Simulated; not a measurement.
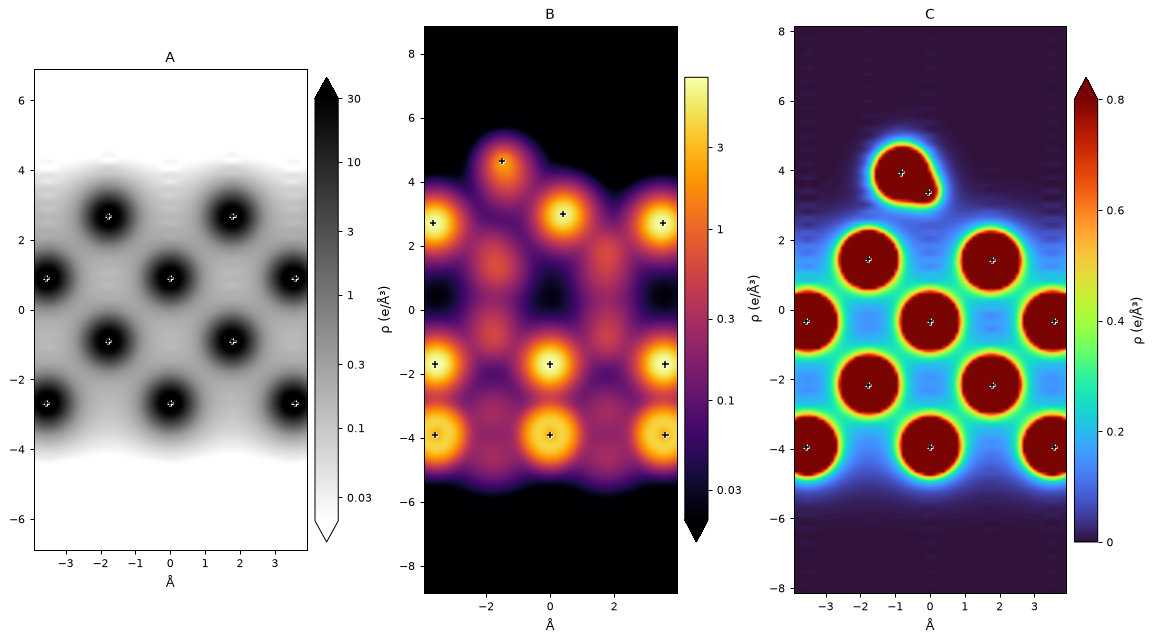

The valence charge density (pseudo) of 3 systems, each on a plane through atoms (crosses mark nuclei in the plane).

Level of theory: DFT PBE+D3(BJ), scalar-relativistic, plane waves, PAW.

System 1: Zr12H2NO24 (slab), the (010) plane of the calculation cell, a cut from vacuum to vacuum. Relaxed with some atoms held in place (force components of up to 1.1 eV/Å remain on those); spin-polarised.

```xyz
39
Lattice="7.1949 0.0000 0.0000 -3.5975 6.2310 0.0000 0.0000 0.0000 25.9571" Properties=species:S:1:pos:R:3 pbc="T T T"
O     1.7987    3.1155    8.0000
O     3.5975    0.0000    8.0000
O    -1.7987    3.1155    8.0000
O     0.0000    0.0000    8.0000
Zr    1.7987    1.0385    8.7343
Zr    0.0000    4.1540    8.7343
Zr    5.3961    1.0385    8.7343
Zr    3.5974    4.1540    8.7343
O     3.5975    2.0770    9.4686
O     1.7988    5.1925    9.4686
O     0.0000    2.0770    9.4686
O    -1.7987    5.1925    9.4686
O     3.5974    4.1540   10.9373
O     5.3961    1.0385   10.9373
O     0.0000    4.1540   10.9373
O     1.7987    1.0385   10.9373
Zr    3.5995    2.0784   11.6358
Zr    1.7955    5.1899   11.6389
Zr    0.0144    2.0628   11.6895
Zr   -1.8038    5.2119   11.6908
O    -1.7335    3.1549   12.4973
O     3.5508    6.2028   12.3416
O     1.7704    3.1609   12.4057
O     0.0242    6.1831   12.4046
O    -1.8520    5.3881   13.8987
O     0.1422    1.9309   13.8946
O     1.8106    5.2000   13.9265
O     3.5515    2.0486   13.7165
Zr   -1.7862    3.1236   14.6167
Zr    3.4770    6.1639   14.6281
Zr    1.8377    3.0782   14.5682
Zr    3.5844    0.0570   14.5666
O    -0.0614    4.1132   15.3399
O     2.2061    1.2743   15.6314
O     3.6559    4.0359   15.3492
O     5.3260    1.1467   15.3508
N     0.4582    0.2624   16.7758
H    -2.4707    5.9215   17.2973
H     0.3038    1.1276   17.2999
```

System 2: Cu16HF (slab), the (11̄0) plane of the calculation cell, a cut from vacuum to vacuum. Computed without spin polarisation.

System 3: Cu (slab), the (11̄0) plane of the calculation cell, a cut from vacuum to vacuum. Computed without spin polarisation.

Q: Match each panel to its system.

A: Panel A is system 3, Cu: the plane holds Cu. Cu–Cu (2.51 Å): ρ is about 0.29 e/Å³ halfway. Panel B is system 1, Zr12H2NO24: the plane holds Zr, O and H. Panel C is system 2, Cu16HF: the plane holds Cu, F and H. F–H (0.95 Å): ρ is about 4.4 e/Å³ halfway.

Wall time of the runs: PBE+D3(BJ) single point (18 atoms), 17 s; PBE+D3(BJ) relaxation (2 runs, 16 to 39 atoms), 17 s to 17 min each. They ran on 8 threads of various Arm Neoverse and Intel Xeon processors. Launch command: `dft run input.yaml --threads 8 --pin off --max-ram 20480MiB --backend cpu --events-out ev --progress --plain --runs-dir out`. Each time covers all that its run computed. The hosts were shared, so the times are rough. The program was a development build.
